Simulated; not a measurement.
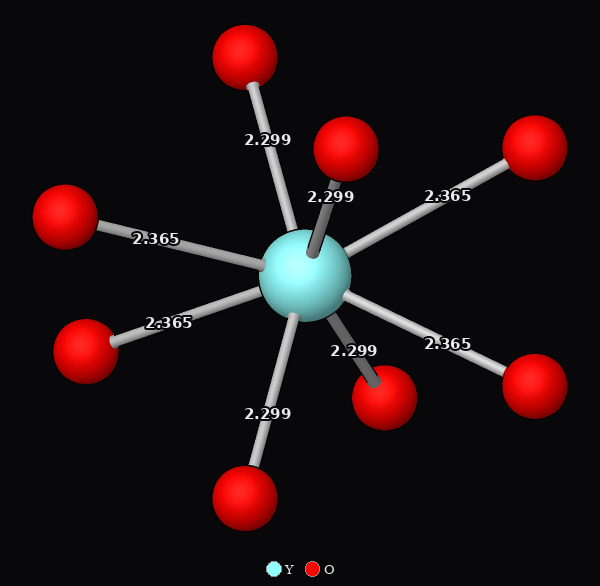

The surroundings of site Y1 (at 0.000, 0.500, 0.250) in YPO4 (I4_1/amd), with bond lengths in Å.

The cell is taken from coordinates from a relaxation with the program, DFT PBEsol, scalar-relativistic, plane waves, PAW.

```xyz
24
Lattice="6.8910 0.0000 0.0000 0.0000 6.8910 0.0000 0.0000 0.0000 6.0012" Properties=species:S:1:pos:R:3 pbc="T T T"
Y     0.0000    3.4455    1.5003
Y     0.0000    0.0000    0.0000
P     0.0000    0.0000    3.0006
P     3.4455    0.0000    1.5003
O     3.4455    2.2365    5.0337
O     4.6545    0.0000    0.5328
O     0.0000    1.2090    2.0331
O     2.2365    0.0000    0.5328
O     3.4455    1.2090    2.4679
O     1.2090    0.0000    3.9682
O     3.4455    5.6819    2.4679
O     2.2365    3.4455    0.9676
Y     3.4455    0.0000    4.5009
Y     3.4455    3.4455    3.0006
P     3.4455    3.4455    0.0000
P     0.0000    3.4455    4.5009
O     0.0000    5.6819    2.0331
O     1.2090    3.4455    3.5334
O     3.4455    4.6545    5.0337
O     5.6819    3.4455    3.5334
O     0.0000    4.6545    5.4685
O     4.6545    3.4455    0.9676
O     0.0000    2.2365    5.4685
O     5.6819    0.0000    3.9682
```

Bond valence s = exp((R0 − d)/b), R0 fitted to published crystal structures with b = 0.37 Å; R0 in Å: Y3+–O 2.001.

Calculate the bond-valence sum of Y1 from the bonds drawn.

4 × 0.447 + 4 × 0.374 = 3.28 v.u., against a formal valence of 3: overbonded (bonds short for this ion) by 0.28.

Further R0 (Å): P5+–O 1.614.

And over the whole structure?

| site | x, y, z | formal valence | bond-valence sum | difference |
| --- | --- | --- | --- | --- |
| Y1 | 0.000, 0.500, 0.250 | +3 | 3.33 | 0.33 |
| P1 | 0.000, 0.000, 0.500 | +5 | 4.85 | -0.15 |
| O1 | 0.500, 0.325, 0.839 | −2 | 2.04 | 0.04 |

These sums include all anions within 5 Å. The global instability index (root mean square of the differences over all atoms) is 0.15 v.u.: moderate strain, common in real structures.

The PBEsol elastic-constant run behind this (12 atoms in its input) took 2 min on 4 threads of Intel Xeon 6975P-C (Granite Rapids), with a peak memory of 0.87 GiB. Launch command: `dft run input.yaml --threads 4 --pin off --max-ram 12288MiB --backend cpu --events-out ev --progress --plain --runs-dir out`. The host was shared, so the time is rough. The program was a development build.
